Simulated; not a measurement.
## Field-gradient calculation, with input and output: TiO2

TiO2 (6 atoms in the cell), computed with DFT, PBE, plane waves, PAW, no spin polarisation.

The structure derives from an entry of the Crystallography Open Database. Some settings of this run were made unusual or wrong on purpose. Figures and captions count atoms from 1; the log counts them from 0 in places.

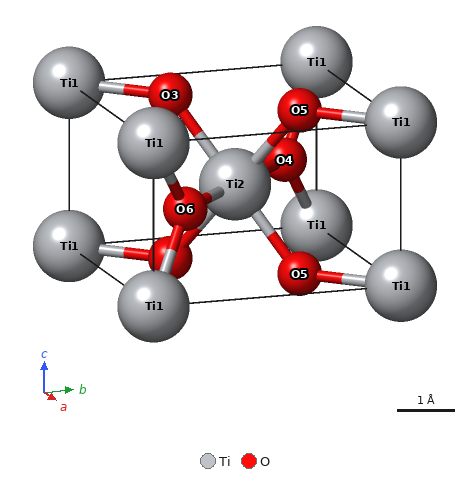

The structure as given in the input (ball-and-stick view of the cell of the calculation, seen slightly off an axis; atoms are numbered from 1 in the order of the input).

## Outcome

- outcome: converged
- space group (tolerance 0.01 Å): P4₂/mnm (136)
- electrons treated: 48
- free energy: −7277.2792 eV
- Fermi energy: 10.096 eV
- gap on the k-point mesh: 1.90 eV
- pressure: 5.39 GPa
- field gradient V_zz (10²¹ V/m²): Ti −2.27, Ti −2.27, O 2.37, O 2.37, O 2.37, O 2.37
- largest force (length of the vector): 0.099 eV/Å
- hardware: 4 threads of Intel Xeon (Emerald Rapids), 192 GiB of memory available, shared host
- wall time: 2.2 s (CPU time 7.1 s)
- peak memory: 0.54 GiB

## Remarks

The input was spoiled on purpose: a mesh that breaks the symmetry (`kpoints.mp_grid.grid`). It hardly changed the energy here: the run converged to that of the sound run within 1 meV per atom. Warnings of the run: the k-point mesh lowers the symmetry that the run can use.

## Input file
```yaml
crystal:
  lattice:
    - [4.5922, 0.0, 0.0]
    - [0.0, 4.5922, 0.0]
    - [0.0, 0.0, 2.9574]
  atoms:
    - { symbol: Ti, position: [0.0, 0.0, 0.0] }
    - { symbol: Ti, position: [0.5, 0.5, 0.5] }
    - { symbol: O, position: [0.30496, 0.30496, 0.0] }
    - { symbol: O, position: [0.19504, 0.80496, 0.5] }
    - { symbol: O, position: [0.69504, 0.69504, 0.0] }
    - { symbol: O, position: [0.80496, 0.19504, 0.5] }
kpoints:
  mp_grid: { grid: [7, 6, 11] }
scf:
  occupations: { method: fermi_dirac, width: 0.02 }
  max_iter: 80
hamiltonian:
  xc: pbe
  pseudopotentials: { kind: paw }
output:
  forces: true
  stress: true
  populations: true
  efg:
    quadrupole_moments_barn: { Ti: 0.247, O: -0.02558 }
    contact_densities: true
```

Command:
```bash
dft run input.yaml --threads 4 --pin off --max-ram 10240MiB --backend cpu --events-out ev --progress --plain --runs-dir out
```

## Output
```
Warning: crystal.symmetry: narrowed to the stabiliser of the k-point mesh — unitary ops 16 → 8; excluded 8 operations that carry a point of the 7×6×11 mesh (shift [0, 0, 0]) off the mesh (the run samples exactly the mesh kpoints.mp_grid names, as under crystal.symmetry.detect: false, and its converged state has the mesh's symmetry, not the crystal's; ε∞, the Born charges and the force constants of a linear response (`dielectric:` by the response, `phonons.method: dfpt`) are averaged over those of the crystal's operations that the state keeps within a tolerance, where `mesh_tensors`, `unaveraged_element` or `gamma_mean_max_change_ev_ang2` stands beside them; a row that `dielectric.field_direction` solves alone is averaged likewise, with nothing beside; a Γ-centred mesh of equal divisions is mapped onto itself by every operation and keeps the whole group, as does a half-shifted one under kpoints.further_shifts: images)
Engine: dft, x86_64-unknown-linux-gnu
Pseudopotentials: kind: paw
Pseudopotential: Ti, paw, valence charge 12, recommended cutoff 420 eV (normal), Ti.paw
Pseudopotential: O, paw, valence charge 6, recommended cutoff 420 eV (normal), O.paw
Functional definition: PBE
  parameter kappa = 0.804
  parameter beta = 0.06672455060314922
  exchange = pbe_x(kappa = kappa, mu = beta*pi^2/3)
  correlation = pbe_c(beta = beta)
Crystal: 6 atoms, lattice volume = 62.367 Å³
Basis set: ecut = 420 eV, 1217 PW (Γ), exchange–correlation on 64×64×40 points (8 copies of the dense FFT grid, shifted against one another)
Bands: 30, of which v1, the nominal top of the filled ones, is band 24 counted from 1 (23 counted from 0)
Symmetry: 8 space group operations
k-points: 96 of 462
Non-local potential: Ti, projectors of the file, l = 0: 3, l = 1: 2, l = 2: 3, l = 3: 1
Non-local potential: O, projectors of the file, l = 0: 2, l = 1: 2, l = 2: 1
PAW form: soft (Blöchl's): semilocal exchange-correlation on the pseudo side does not see the compensation charge
PAW one-centre angular grid: Ti, 590 points (default); XC on 64 Gauss nodes
PAW one-centre angular grid: O, 110 points (default); XC on 64 Gauss nodes
Initial density: superposition of atomic densities (neutral atoms: chi_scale 0, normalization atom), corrected by the library's trained network
Initial wavefunctions: pseudopotential atomic-orbital guess
Functional: x = pbe(κ = 0.804, μ = 0.2195149727645171), c = pbe(β = 0.06672455060314922)
SCF iter   1: F=—  HF=-7277.278095 eV  |F-HF|=—  |Δ(HF+E_count)|=         —  Δρ=2.15e-3  dr2=1.76e-3  ethr=1.77e-3  ⟨swp⟩=5.8  Hψ=11814  notcnv=0
preconditioner: auto → Resta (q_TF=auto, 2.612 Å⁻¹)  ε∞=9.0  [insulator: Δε(μ)=1.877 eV  Ē_g=9.431 eV  σ=0.020 eV  W_gap=1.00  n_scr=18 (ndim 8)  ℏωp=26.6 eV  f_vac=0.017  D(μ)=0.00/eV (n_scr^D=0)  ε∞_Penn≈9.0]
SCF iter   2: F=—  HF=-7277.278819 eV  |F-HF|=—  |Δ(HF+E_count)|=   7.24e-4  Δρ=1.29e-3  dr2=5.38e-4  ethr=3.66e-6  ⟨swp⟩=2.6  Hψ=5810  notcnv=0  defer=134
SCF iter   3: F=—  HF=-7277.279068 eV  |F-HF|=—  |Δ(HF+E_count)|=   2.50e-4  Δρ=6.38e-4  dr2=1.48e-4  ethr=1.12e-6  ⟨swp⟩=2.0  Hψ=4318  notcnv=0  defer=134
SCF iter   4: F=—  HF=-7277.279216 eV  |F-HF|=—  |Δ(HF+E_count)|=   1.48e-4  Δρ=1.66e-4  dr2=1.50e-5  ethr=3.09e-7  ⟨swp⟩=2.3  Hψ=4419  notcnv=0  defer=134
SCF iter   5: F=—  HF=-7277.279201 eV  |F-HF|=—  |Δ(HF+E_count)|=   1.56e-5  Δρ=3.31e-5  dr2=7.47e-7  ethr=3.12e-8  ⟨swp⟩=2.0  Hψ=3914  notcnv=0  defer=134
SCF iter   6: F=-7277.279201 eV  HF=-7277.279201 eV  |F-HF|=5.42e-8  |Δ(HF+E_count)|=   2.57e-7  Δρ=9.70e-6  dr2=7.15e-8  ethr=2.08e-10  ⟨swp⟩=6.1  Hψ=12353  notcnv=0
SCF 1 converged in 6 iterations: F = -7277.279201 eV  dr2 = 7.15e-8
  greatest PAW one-centre occupation: 0.999 electrons in one spin orbital (limit 2), on the Ti atom at site 1 (counted from 0), in its partial waves of l = 0
```

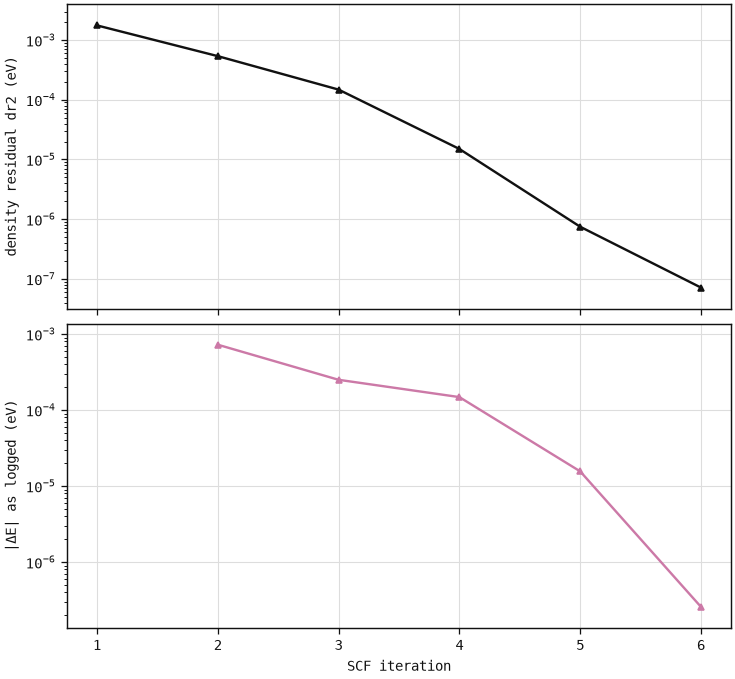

Convergence of the self-consistent field: density residual dr2 and size of the energy change against the SCF iteration. The residual falls at every step.

```
SCF converged after 6 iterations
Free energy (F): -7277.279201 eV
Harris-Foulkes:  -7277.279201 eV  (|F-HF|=5.42e-8)
Internal energy: -7277.279201 eV  (E = F + TS)
E sigma→0 (E₀):  -7277.279201 eV
Fermi energy:    10.096245 eV
--- Per-component energies (eV) ---
  E_band       = -390.223107
  E_kinetic    = 1247.543233
  E_local      = -3084.275847  (includes V_loc(G=0)·N_el)
  E_nonlocal   = 196.441418
  E_hartree    = 1175.041476
  E_xc         = -492.947494
  E_vxc        = -624.336343  (∫ρ·V_xc dr)
  E_paw        = -2721.997255  (= ΣΔE_a)
  E_vpaw       = -475.681414  (= ΣTr[D̂ρ^β])
  E_aug_tail   = 0.010093  (compensation charges beyond the density's cutoff)
  E_ewald      = -3597.094824
  E_smearing   = -0.000000  (= −TS)
  E_closure    = -0.000000  (closes the sum)
  Σ components = -7277.279201   (vs F -7277.279201, Δ=0.00e0)
--- Forces (eV/Å), atoms counted from 1 ---
  atom   1  Ti    -0.00000000     0.00000000     0.00000000
  atom   2  Ti     0.00000000     0.00000000     0.00000000
  atom   3  O     -0.07007035    -0.07006154     0.00000000
  atom   4  O      0.07007035    -0.07006154     0.00000000
  atom   5  O      0.07007035     0.07006154     0.00000000
  atom   6  O     -0.07007035     0.07006154     0.00000000
  max |Σ_I F_I| component: 2.78e-17 eV/Å
--- Stress (GPa, compression-positive) ---
        5.656503       0.000000       0.000000
        0.000000       5.656201       0.000000
        0.000000       0.000000       4.845370
  P = ⅓ Tr σ = 5.3860 GPa (53.860 kbar)
--- PAW observables at the nuclei: V_zz in 10²¹ V/m², potentials from the cell's mean, atoms counted from 1 ---
  atom   1  Ti V_zz =    -2.268639   η = 0.2895   by run symmetry: allowed   C_q = -13.5493 MHz
            electrostatic potential = -2527.130864 V   contact ρ = 56792.076494 e/Å³
  atom   2  Ti V_zz =    -2.268639   η = 0.2895   by run symmetry: allowed   C_q = -13.5493 MHz
            electrostatic potential = -2527.130864 V   contact ρ = 56792.076494 e/Å³
  atom   3  O  V_zz =    +2.368674   η = 0.9476   by run symmetry: allowed   C_q = -1.4651 MHz
            electrostatic potential = -624.788406 V   contact ρ = 2157.447111 e/Å³
  atom   4  O  V_zz =    +2.368674   η = 0.9476   by run symmetry: allowed   C_q = -1.4651 MHz
            electrostatic potential = -624.788406 V   contact ρ = 2157.447111 e/Å³
  atom   5  O  V_zz =    +2.368674   η = 0.9476   by run symmetry: allowed   C_q = -1.4651 MHz
            electrostatic potential = -624.788406 V   contact ρ = 2157.447111 e/Å³
  atom   6  O  V_zz =    +2.368674   η = 0.9476   by run symmetry: allowed   C_q = -1.4651 MHz
            electrostatic potential = -624.788406 V   contact ρ = 2157.447111 e/Å³
--- Band table (eV; the first three rows and the last of 96) ---
  k-point 0: bands = ["-47.7023", "-47.6850", "-24.0242", "-24.0242", "-23.8565", "-23.8564", "-23.8166", "-23.7816", "-9.0626", "-7.8930", "-7.1423", "-7.1423", "3.3832", "3.7944", "4.2343", "5.3159", "5.3159", "6.6049", "6.6049", "7.1719", "8.4501", "8.7087", "8.7087", "9.1482", "11.0461", "11.3542", "11.5791", "11.6686", "11.6686", "13.5603"]
  k-point 1: bands = ["-47.6987", "-47.6821", "-24.0147", "-24.0147", "-23.8548", "-23.8548", "-23.8531", "-23.8200", "-8.9748", "-7.8422", "-7.1844", "-7.1844", "3.5047", "3.8867", "4.3296", "5.2156", "5.2156", "6.7839", "6.7839", "6.9161", "8.0939", "8.5396", "8.5396", "9.1105", "11.2614", "11.4355", "11.5211", "11.7791", "11.7791", "13.6790"]
  k-point 2: bands = ["-47.6890", "-47.6744", "-23.9888", "-23.9888", "-23.9498", "-23.9220", "-23.8509", "-23.8509", "-8.7310", "-7.7126", "-7.2971", "-7.2971", "3.8420", "4.1364", "4.6116", "5.0756", "5.0756", "6.3175", "7.1340", "7.1340", "7.3221", "8.1016", "8.1016", "8.9484", "11.4160", "11.5984", "11.6857", "12.0549", "12.0549", "13.4818"]
  k-point 95: bands = ["-47.6534", "-47.6534", "-24.2452", "-24.2452", "-23.8876", "-23.8876", "-23.8578", "-23.8578", "-7.7694", "-7.7694", "-7.4721", "-7.4721", "4.3744", "4.3744", "4.6668", "4.6668", "5.6285", "5.6285", "6.4776", "6.4776", "7.8264", "7.8264", "8.4365", "8.4365", "11.7277", "11.7277", "12.3598", "12.3598", "12.4459", "12.4459"]
--- Löwdin populations: 6 sites ---
  site symbol       q [e]
     0     Ti     10.6325
     1     Ti     10.6325
     2      O      6.6445
     3      O      6.6445
     4      O      6.6445
     5      O      6.6445
  spilling = 0.003273 (of n_electrons = 48.000000)
```

## File populations.tsv
```
# site	symbol	l	j	q
# orbitals = lowdin
# n_electrons = 48.000000
# spilling = 0.003273
0	Ti	0_3S	-	1.927436
0	Ti	0_4S	-	0.444237
0	Ti	1_3P	-	5.988073
0	Ti	2_3D	-	2.272800
1	Ti	0_3S	-	1.927436
1	Ti	0_4S	-	0.444237
1	Ti	1_3P	-	5.988073
1	Ti	2_3D	-	2.272800
2	O	0_2S	-	1.756011
2	O	1_2P	-	4.888445
3	O	0_2S	-	1.756011
3	O	1_2P	-	4.888445
4	O	0_2S	-	1.756011
4	O	1_2P	-	4.888445
5	O	0_2S	-	1.756011
5	O	1_2P	-	4.888445
```
